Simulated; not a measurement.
Structure data:

```
Ge
1.0
     6.59637    0.00000    0.00000
     0.00000    3.99697    0.00000
     0.00000    0.00000   14.09590
Ge
16
Direct
  0.93709 0.00000 0.09072
  0.93709 0.50000 0.82742
  0.93709 0.00000 0.58186
  0.93709 0.50000 0.33629
  0.43709 0.50000 0.17258
  0.43709 0.00000 0.90928
  0.43709 0.50000 0.66371
  0.43709 0.00000 0.41814
  0.56291 0.00000 0.09072
  0.56291 0.50000 0.82742
  0.56291 0.00000 0.58186
  0.56291 0.50000 0.33629
  0.06291 0.50000 0.17258
  0.06291 0.00000 0.90928
  0.06291 0.50000 0.66371
  0.06291 0.00000 0.41814
```

### Describe what this structure looks like.

The element is germanium. Space group: Pmma (No. 51). Lattice: primitive orthorhombic. The cell holds 16 atoms. The numbers of neighbours within bonding distance are Ge 4.

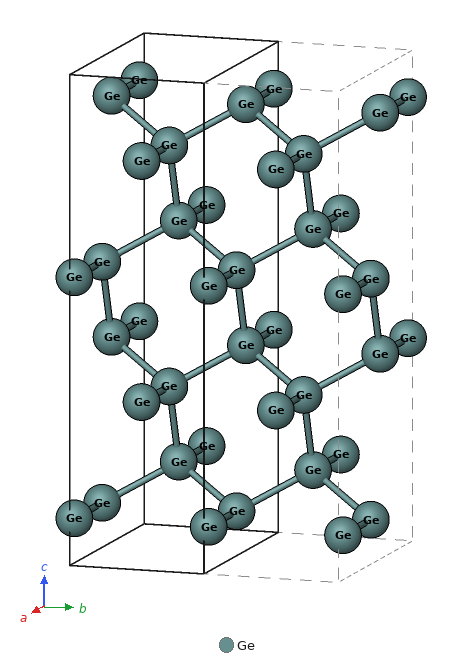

We look at a ball-and-stick model of the crystal slightly off an axis. 1×2×1 cells are drawn; the solid outline is the conventional unit cell. Colours: germanium teal.

Source of the structure: a structure listed in the Materials Project. The crystal was then opened or pressed together across a cut. The program was used for an electronic-structure calculation on it.

At this level of theory the run's own cell isn't at rest (forces up to 1.0 eV/Å), so its distances can differ from those at equilibrium, the more so the softer the solid.

Time and hardware: the PBEsol single point behind this (16 atoms in its input) took 65 s (wall time) on 2 threads of virtual AMD Turin (Zen 5), with a peak memory of 2.8 GiB. Command: `dft run input.yaml --threads 2 --pin off --max-ram 5120MiB --backend cpu --events-out ev --progress --plain --runs-dir out`. The host was shared, so the time is rough. The program was a development build.
